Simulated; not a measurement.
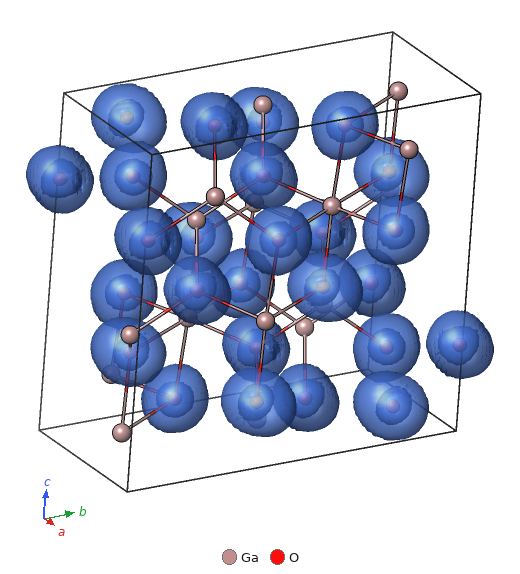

Figure 1: Ga$_{2}$O$_{3}$. Isosurface of the ELF at 0.75 (blue), seen slightly off an axis. Only the valence region is drawn (cores and ρ < 0.01 e/Å³ removed). Sticks mark near contacts.

Space group C2/m; a cell that goes back to a database of computed crystals (as listed there, or changed since), not necessarily the ambient phase.

Theory: DFT PBE, scalar-relativistic, plane waves, PAW.

What do the ELF domains correspond to?

The ELF exceeds this value in 24 regions wrapped around O (the valence shell of each), counted in one cell of 40 atoms. Regions shared between cells count once.

Values along some short contacts:
Ga–O (1.86 Å): the ELF peaks at about 0.80 in the valence shell of O, 0.6 Å from its nucleus, and is about 0.40 at the midpoint. Ga–O (1.97 Å): the ELF peaks at about 0.85 in the valence shell of O, 0.6 Å from its nucleus, and is about 0.35 at the midpoint.

Metal or insulator at this level of theory?

It is gapped, with a Kohn–Sham gap of 3.0 eV on the k-point mesh (the band edges may lie off the mesh, which would make the gap smaller).

The PBE single point behind this (40 atoms in its input) took 12 s on 4 threads of Arm Neoverse V2, with a peak memory of 1.9 GiB. Command: `dft run input.yaml --threads 4 --pin off --max-ram 8192MiB --backend cpu --events-out ev --progress --plain --runs-dir out`. The host was shared, and the program was a development build.
